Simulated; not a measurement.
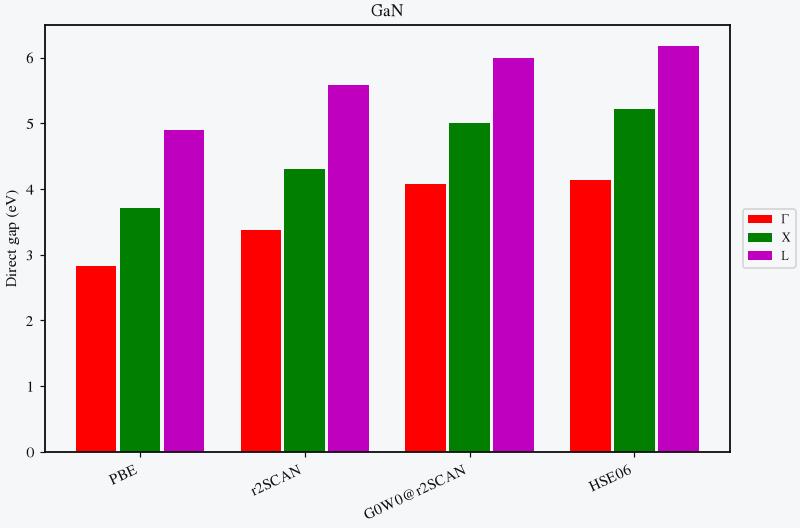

Direct gap at each named k point, by several methods on one cell of rocksalt GaN, space group Fm-3m, 2 atoms in the primitive cell, relaxed with r2SCAN; cubic a = 4.217 Å. All runs are without spin-orbit coupling and carry no moments. The cell is at 8 GPa in PBE. The smallest gap is indirect or lies off these points.

| method | program | Γ (eV) | X (eV) | L (eV) |
| --- | --- | --- | --- | --- |
| PBE | unnamed code | 2.83 | 3.71 | 4.90 |
| r2SCAN | unnamed code | 3.38 | 4.31 | 5.58 |
| G0W0@r2SCAN | unnamed code | 4.08 | 5.00 | 6.00 |
| HSE06 | unnamed code | 4.14 | 5.21 | 6.18 |

Q: What does G0W0@HSE06 give? It was run as: HSE06, built-in PAW set, 6×6×6 k mesh, 420 eV cutoff, fixed occupations, G0W0 with empty bands 102, screening cutoff 180 eV and frequency treatment contour deformation.

A: It starts from HSE06, whose row gives 4.14 eV at Γ. G0W0@HSE06 gives 4.39 eV at Γ, 5.40 eV at X and 6.29 eV at L, which is +0.25 eV from HSE06 at Γ.

Q: How do the methods rank at Γ?

A: From low to high: PBE 2.83, r2SCAN 3.38, G0W0@r2SCAN 4.08, HSE06 4.14, G0W0@HSE06 4.39 eV. Too close to rank are G0W0@r2SCAN against HSE06 (different meshes and cutoffs).

Settings. PBE: built-in PAW set, 10×10×10 k mesh, 420 eV cutoff, Fermi-Dirac smearing of 0.02 eV. r2SCAN: built-in PAW set, 10×10×10 k mesh, 500 eV cutoff, fixed occupations. G0W0@r2SCAN: r2SCAN, built-in PAW set, 6×6×6 k mesh, 500 eV cutoff, fixed occupations, G0W0 with empty bands 102, screening cutoff 180 eV and frequency treatment contour deformation. HSE06: built-in PAW set, 8×8×8 k mesh, 420 eV cutoff, fixed occupations.

These are five of the 12 methods that were run on this cell. The usual form of GaN is wurtzite. r2SCAN, G0W0@r2SCAN, HSE06 and G0W0@HSE06: the PAW data sets were made with another functional. LDA, GGA and most meta-GGA functionals understate gaps. G0W0@r2SCAN and G0W0@HSE06: the filled d shell of Ga makes GW gaps converge slowly, so they lie under their value at the basis limit. G0W0@r2SCAN: the k mesh is coarse, so the values aren't converged. HSE06: the k mesh is thin for exact exchange. G0W0@HSE06: the k mesh is coarse, so the values aren't converged, least of all with exact exchange. Over all k points computed the smallest gap is 0.63 eV in PBE, 1.16 eV in r2SCAN, 1.70 eV in G0W0@r2SCAN, 1.90 eV in HSE06 and 2.05 eV in G0W0@HSE06. The GW values are at finite bands, cutoffs and mesh, short of the basis limit.

Timing: 5 timed runs behind this (inputs of 2 atoms) took 0.5 to 89 s of wall time each (median 25 s), on 2 to 4 threads of AMD EPYC 7R13 (Zen 3) or Arm Neoverse V1, plus one NVIDIA H100 GPU for 2 of the runs. For example: PBE single point, 0.5 s on 4 threads; r2SCAN single point, 1 s on 4 threads; HSE06 single point, 25 s on 4 threads. This isn't a like-for-like benchmark. The hosts were shared with other jobs. The program was a development build.
